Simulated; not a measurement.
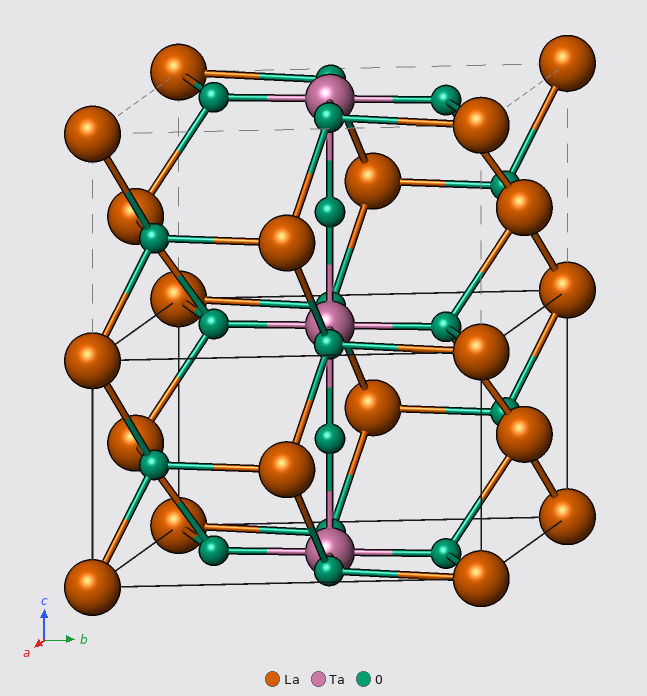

Structure drawing (ball-and-stick), viewed slightly off an axis. Solid lines give the simulation cell, repeated here 1×1×2 times.

The run was set up as follows:
```yaml
crystal:
  lattice:
    - [3.8446854496, -5.5599539177, 0.0]
    - [3.8446854496, 5.5599539177, 0.0]
    - [0.0, 0.0, 3.9563747704]
  atoms:
    - { symbol: La, position: [0.0, 0.0, 0.0] }
    - { symbol: La, position: [0.5, 0.0, 0.5] }
    - { symbol: La, position: [0.0, 0.5, 0.5] }
    - { symbol: Ta, position: [0.5, 0.5, 0.0] }
    - { symbol: O, position: [0.5, 0.5, 0.5] }
    - { symbol: O, position: [0.4325258995, 0.1864371366, 0.0] }
    - { symbol: O, position: [0.8135628634, 0.5674741005, 0.0] }
    - { symbol: O, position: [0.5674741005, 0.8135628634, 0.0] }
    - { symbol: O, position: [0.1864371366, 0.4325258995, 0.0] }
    - { symbol: O, position: [0.1301381228, 0.8698618772, 0.5] }
    - { symbol: O, position: [0.8698618772, 0.1301381228, 0.5] }
kpoints:
  mp_grid: { grid: [4, 4, 6] }
  band_path:
    path:
      - [0.0, 0.0, 0.0]
      - [-0.5, 0.5, 0.0]
      - [-0.3695416519, 0.6304583481, 0.0]
      - [0.3695416519, 0.3695416519, 0.0]
      - [0.0, 0.0, 0.5]
      - [0.3695416519, 0.3695416519, 0.5]
      - [-0.3695416519, 0.6304583481, 0.5]
      - [-0.5, 0.5, 0.5]
      - [0.0, 0.5, 0.0]
    npoints: 1
hamiltonian:
  xc: r2scan
scf:
  occupations: { method: fixed }
  n_extra_bands: 6
output:
  forces: true
  stress: true
  eigenvalues: true
  write_density: true
  write_potential: true
  elf: true
  volumetric_format: npy
```

Theory: DFT, r2SCAN, plane waves, PAW. Numerical settings: wavefunction cutoff 500 eV, Brillouin-zone sampling on a 4×4×6 mesh, no spin polarisation.

### Classify it as metallic or gapped, with the value.

An insulator at this level, with a gap of 4.09 eV, indirect; the smallest direct gap is 4.29 eV.

### How far is the cell from zero pressure?

The computed pressure is 0.0 GPa, close to zero.

The model was built from a structure listed in the Materials Project. Earlier steps of the study, as a rule a relaxation of our own, may have changed the cell and positions, so they can lie some per cent off the listed ones. The program was used for an electronic-structure calculation on it.

Cost: the r2SCAN single point behind this (11 atoms in its input) took 7.8 s of wall time on one NVIDIA H100 GPU, with 2 threads of AMD EPYC 7R13 (Zen 3). The host was shared with other jobs. The program was a development build.
